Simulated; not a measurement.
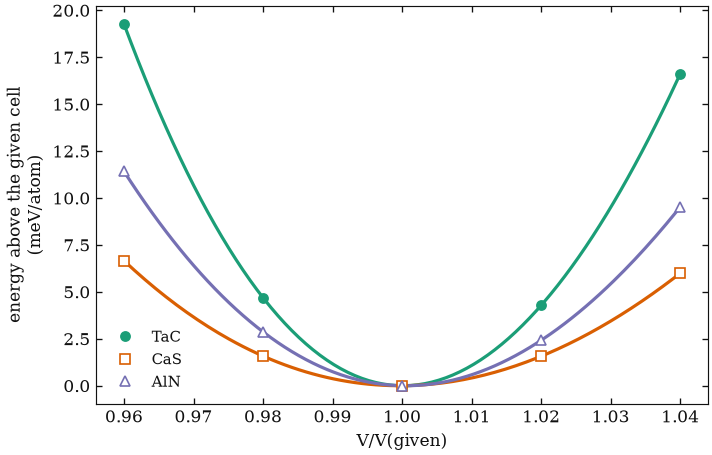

Energy above the given cell against V/V(given), with one curve for each compound, for AlN, CaS and TaC (all in space group Fm-3m (No. 225)).

Settings that differ: TaC: k mesh 10×10×10; CaS: k mesh 8×8×8; AlN: k mesh 10×10×10; V(given) differs: TaC 11.31 Å³/atom, CaS 24.00 Å³/atom, AlN 8.55 Å³/atom.

For TaC, the energy above the given cell is 19.27 meV/atom at V/V(given) 0.96 and 16.61 meV/atom at 1.04; the lowest computed point is at V/V(given) 1.00 (0.00 meV/atom), and no other minimum shows. For CaS, the energy above the given cell is 6.66 meV/atom at V/V(given) 0.96 and 5.99 meV/atom at 1.04; the lowest computed point is at V/V(given) 1.00 (0.00 meV/atom). For AlN, the energy above the given cell is 11.42 meV/atom at V/V(given) 0.96 and 9.52 meV/atom at 1.04; the lowest computed point is at V/V(given) 1.00 (0.00 meV/atom).

How it was computed, with an electronic-structure code: plane-wave density functional theory, PAW datasets, Gaussian smearing 0.05 eV: equation of state, the given zero-pressure cell scaled in volume with shape and atoms relaxed (as far as symmetry leaves them free). Level: revPBE, no spin polarisation.

- exact exchange fraction: 0
- fraction rule: fixed
- exchange screening: 0 1/Å
- wave cutoff: 420 eV

Keep in mind: no spin-orbit coupling, which matters for these elements (TaC).

Time and hardware: 15 of the runs behind this (revPBE single point; inputs of 2 atoms) took 0.27 to 0.79 s of wall time each (median 0.55 s), on 4 threads of various Arm Neoverse processors. Launch command: `dft run input.yaml --threads 4 --pin off --max-ram 8192MiB --backend cpu --events-out ev --progress --plain --runs-dir out`. The hosts were shared, so the times are rough. The program was a development build.
